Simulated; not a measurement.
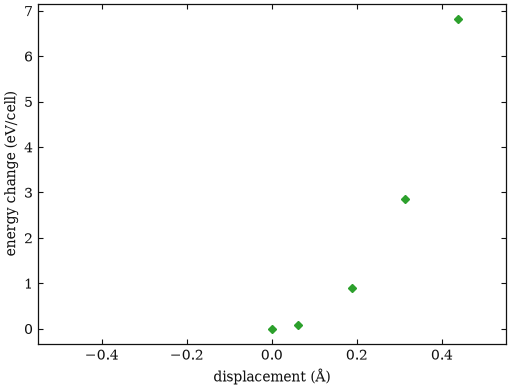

The plot gives the computed energy change against displacement for SnF₄, space group I4/mmm (No. 139).

Structure:
```
CELL_PARAMETERS angstrom
-2.02500 2.02500 3.96500
2.02500 -2.02500 3.96500
2.02500 2.02500 -3.96500
ATOMIC_POSITIONS crystal
Sn 0.00000 0.00000 0.00000
F 0.23700 0.23700 0.00000
F 0.76300 0.76300 0.00000
F 0.50000 0.00000 0.50000
F 0.00000 0.50000 0.50000
```

Method: all atoms of one element of a crystal moved along a line, all else fixed, by plane-wave density functional theory with PAW datasets, free energies less that of the undisturbed cell; scalar-relativistic. Level: PBEsol, no spin polarisation.

```
       setting                              value
   wave cutoff                             420 eV
        k mesh                              8×8×8
   occupations                           Gaussian
smearing width                            0.05 eV
       k shift             (0, 0, 0) (mesh steps)
         start                           as given
 moved element                                 Sn
     direction  (0, 0, 1) (Cartesian unit vector)
```

The points at displacement −0.375, −0.125, 0.25 and 0.5 follow from computed ones by symmetry.

The points at displacement −0.5000 Å, −0.3750 Å, −0.2500 Å, −0.1250 Å, 0.1250 Å, 0.2500 Å, 0.3750 Å and 0.5000 Å are left out of the plot. What values does the calculation give there?

```json
{"displacement (Å)": "-0.5000", "energy change (eV/cell)": "10.0"}
{"displacement (Å)": "-0.3750", "energy change (eV/cell)": "4.5"}
{"displacement (Å)": "-0.2500", "energy change (eV/cell)": "1.7"}
{"displacement (Å)": "-0.1250", "energy change (eV/cell)": "0.4"}
{"displacement (Å)": "0.1250", "energy change (eV/cell)": "0.4"}
{"displacement (Å)": "0.2500", "energy change (eV/cell)": "1.7"}
{"displacement (Å)": "0.3750", "energy change (eV/cell)": "4.5"}
{"displacement (Å)": "0.5000", "energy change (eV/cell)": "10.0"}
```

Limits of the calculation: reference crystal is not relaxed.

Cost: 9 of the runs behind this (PBEsol single point; inputs of 5 atoms) took 4.5 to 6.2 s of wall time each (median 5 s), on one thread of Arm Neoverse V1 (where recorded). Launch command of the longest: `dft run input.yaml --threads 1 --pin off --max-ram 1228MiB --backend cpu --events-out ev --progress --plain --runs-dir out`. Some hosts were shared, and the program was a development build.
